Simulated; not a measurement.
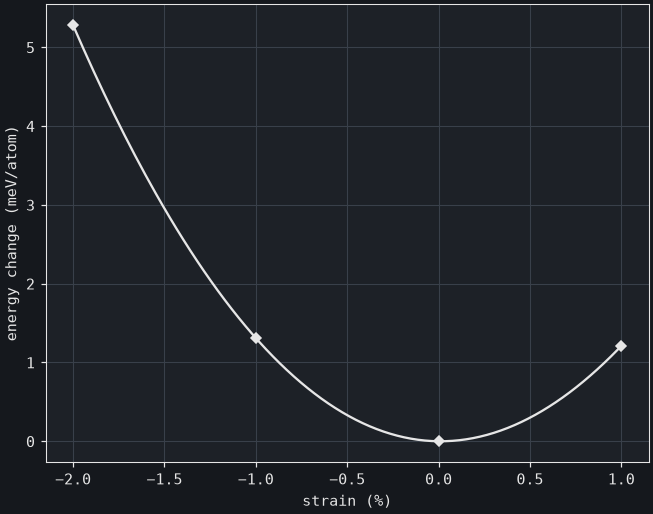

The figure shows the energy change against strain for TiSi₂, space group Fddd (No. 70).

Cell as given: a = 5.951 Å, b = 4.909 Å, c = 4.783 Å, α = 75.75°, β = 53.08°, γ = 51.17°; 6 atoms.

Calculation: energy, stress and cell of a relaxed crystal along a series of strains, atoms and what the cell freedom names relaxed within the symmetry; plane waves with PAW datasets, Γ-centred k mesh; energies extrapolated to zero smearing. Level: PBE, no spin polarisation.

```csv
setting,value
wave cutoff,420 eV
k mesh,10×10×10
occupations,Gaussian
smearing width,0.1 eV
strain kind,uniaxial along c
cell freedom,"lengths a and b free, angles held"
```

### Does the undistorted structure sit at the bottom of the curve?

Yes: the energy rises on both sides of the starting structure, which is therefore a minimum along this path.

### Is there a gap?

No, the levels on the k mesh show a metal at every point.

Wall times with 6 atoms in the input: PBE single point, 24 s on one thread of Arm Neoverse V1; PBE cell relaxation (3 runs), 4.5 to 4.9 min each on one thread of Arm Neoverse V2. Each time covers all that its run computed. The hosts were shared, and the program was a development build.
